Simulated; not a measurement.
This input was run:

```yaml
crystal:
  lattice:
    - [3.55801933, 0.0, 0.0]
    - [0.0, 3.55801933, 0.0]
    - [0.0, 0.0, 5.17186121]
  atoms:
    - { symbol: Hf, position: [0.0, 0.0, 0.0] }
    - { symbol: Hf, position: [0.5, 0.5, 0.5] }
    - { symbol: O, position: [0.0, 0.5, 0.19720788] }
    - { symbol: O, position: [0.5, 0.0, 0.30279212] }
    - { symbol: O, position: [0.5, 0.0, 0.80279212] }
    - { symbol: O, position: [0.0, 0.5, 0.69720788] }
hamiltonian:
  xc: pbe
  pseudopotentials: { kind: paw }
kpoints:
  mp_grid: { grid: [8, 8, 5] }
  band_path:
    path:
      - [[0.0, 0.0, 0.0], [0.0, 0.5, 0.0], [0.5, 0.5, 0.0], [0.0, 0.0, 0.0], [0.0, 0.0, 0.5], [0.0, 0.5, 0.5], [0.5, 0.5, 0.5], [0.0, 0.0, 0.5]]
      - [[0.0, 0.5, 0.0], [0.0, 0.5, 0.5]]
      - [[0.5, 0.5, 0.0], [0.5, 0.5, 0.5]]
    npoints: 14
scf:
  occupations: { method: fermi_dirac, width: 0.05 }
  n_extra_bands: 15
output:
  forces: true
  stress: true
  eigenvalues: true
  fatbands: true
```

System: HfO2, space group P4_2/nmc, 6 atoms in the cell.

Computed with an electronic-structure code: PBE, built-in PAW, no spin polarisation, no spin-orbit coupling, 8×8×5 k mesh, 420 eV cutoff.

Predict the main features of the band structure. The path is Γ–X–M–Γ–Z–R–A–Z|X–R|M–A.

The material is gapped. The gap along this path is 4.77 eV and indirect, from the valence-band top at Z to the conduction-band bottom at Γ; the smallest direct gap is 4.84 eV, at Γ. At A the top valence band lies only 0.01 eV lower. Two bands meet at the valence-band top at Z: it is doubly degenerate (spin aside). The top valence band spans 1.0 eV and the lowest conduction band 1.3 eV. The direct gaps are 5.32 eV at X, 4.84 eV at Γ and 5.44 eV at Z.

Spin-orbit coupling is left out, which matters for Hf. LDA, GGA and most meta-GGA functionals understate gaps. The cell is at 10 GPa in this functional. The usual form of HfO2 is monoclinic.

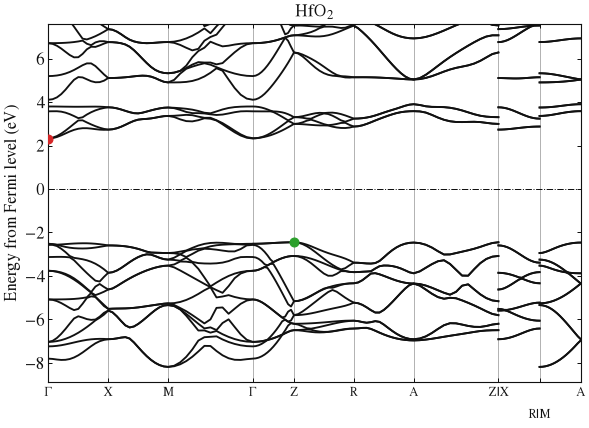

Band structure. Energies are counted from the Fermi level.

The PBE band structure behind this (6 atoms in its input) needed 14 s of wall time on 2 threads of Arm Neoverse V1, with a peak memory of 0.46 GiB. The command was `dft run input.yaml --threads 2 --pin off --max-ram 5632MiB --backend cpu --events-out ev --progress --plain --runs-dir out`. The host was shared, and the program was a development build.
